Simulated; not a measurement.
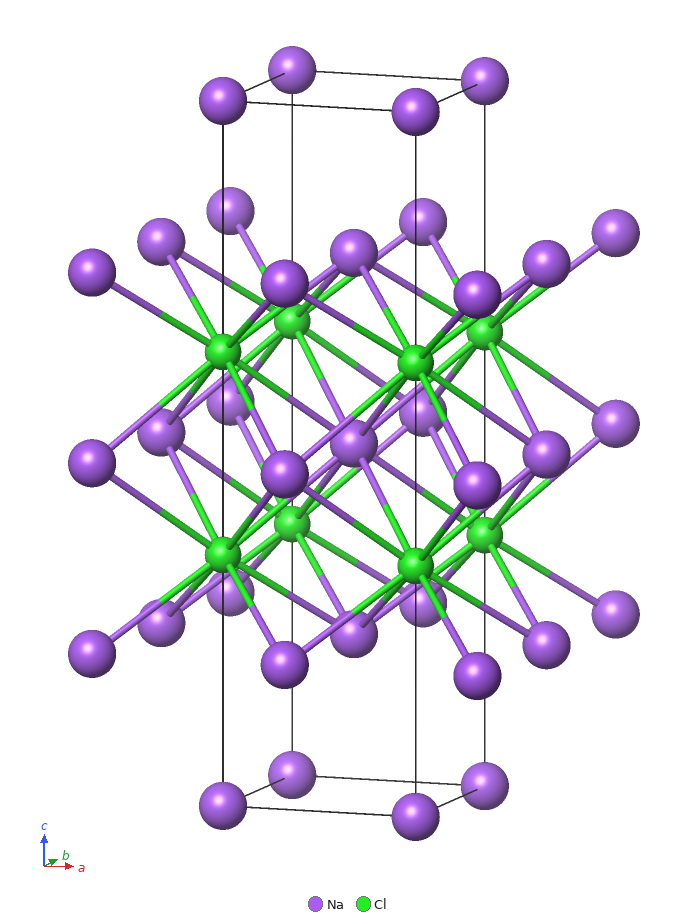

We look at a ball-and-stick model of the crystal slightly off an axis. The lines enclose the conventional unit cell; boundary atoms appear with their images. Atoms of adjacent cells appear where they bond to atoms in the box.

Na2Cl, space group P4/mmm (No. 123), a = 3.62 Å, b = 3.62 Å, c = 12.62 Å, α = 90.00°, β = 90.00°, γ = 90.00°.

Theory: DFT PBEsol, scalar-relativistic, plane waves, PAW. Numerical settings: plane waves up to 420 eV, k-points on a 10×10×4 grid, Gaussian smearing of 0.1 eV, no spin polarisation.

**Predict the gap.**

No gap: in this calculation bands cross the Fermi level.

**What is the pressure at this volume?**

The computed pressure is -1.0 GPa (stretched: it would shrink).

The cell started as a structure listed in the Materials Project. The cell was then strained or its atoms displaced on purpose. It was the input of a calculation with the program.

The PBEsol single point behind this (6 atoms in its input) took 25 s on one thread (processor not recorded). The program was a development build.
